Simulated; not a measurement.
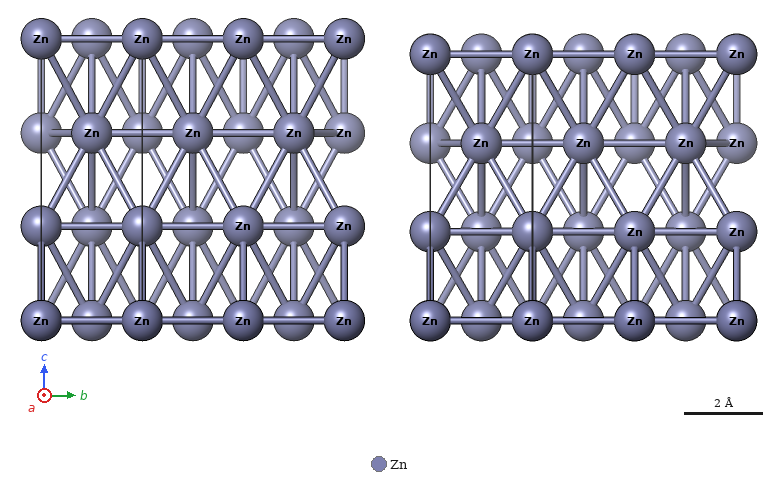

Two geometries of crystalline Zn (built on the database_12 type), drawn at one scale. One is the start of a relaxation, the other its converged end. Style: ball-and-stick. Shown: the conventional cell (2 times the calculation's cell), repeated 1 × 3 × 1 with one cell outlined, along the a axis. Lengths and directions refer to the drawn axes.

Computed with DFT PBEsol, scalar-relativistic, plane waves, PAW. (plane-wave cutoff 420 eV; k-point mesh 20 × 20 × 6; occupations gaussian; smearing width 0.1 eV; no spin polarisation; cell and atoms relaxed; force threshold 0.01 eV/Å; at most 80 steps)

> Which of the two is the end point?

The right one is the relaxed one. Case: structure listed in a database for this formula (C2/m, No. 12). The largest moves relative to the cell, 0.012 Å, are those of Zn atoms. The drawn cell changes as follows: a 4.536 → 4.621 Å (+1.9 %), b 2.617 → 2.645 Å (+1.1 %), c 7.472 → 7.092 Å (−5.1 %), β 102.3° → 103.4°; the volume changes by −2.7 %. Some distances before and after: Zn–Zn 2.865 → 2.755 Å, Zn–Zn 2.887 → 2.799 Å, Zn–Zn 2.837 → 2.755 Å, Zn–Zn 2.619 → 2.662 Å. The space group stays C2/m (No. 12). The energy falls by 2.6 meV per atom in 10 accepted moves (15 points after the start). Largest force component: 0.0058 eV/Å at the start, 0.00017 eV/Å at the end. The pressure goes from −1.37 to 0.00 GPa. The line search rejected the trial steps at points 6, 8, 9 of the run, counted from 0. The SCF was repeated twice at an unchanged geometry on a basis and grid sized afresh for the cell, which shifted the energy by 0.2 meV per atom at most.

The PBEsol cell relaxation behind this (3 atoms in its input) needed 10 min of wall time on one thread (processor not recorded). The program was a development build.
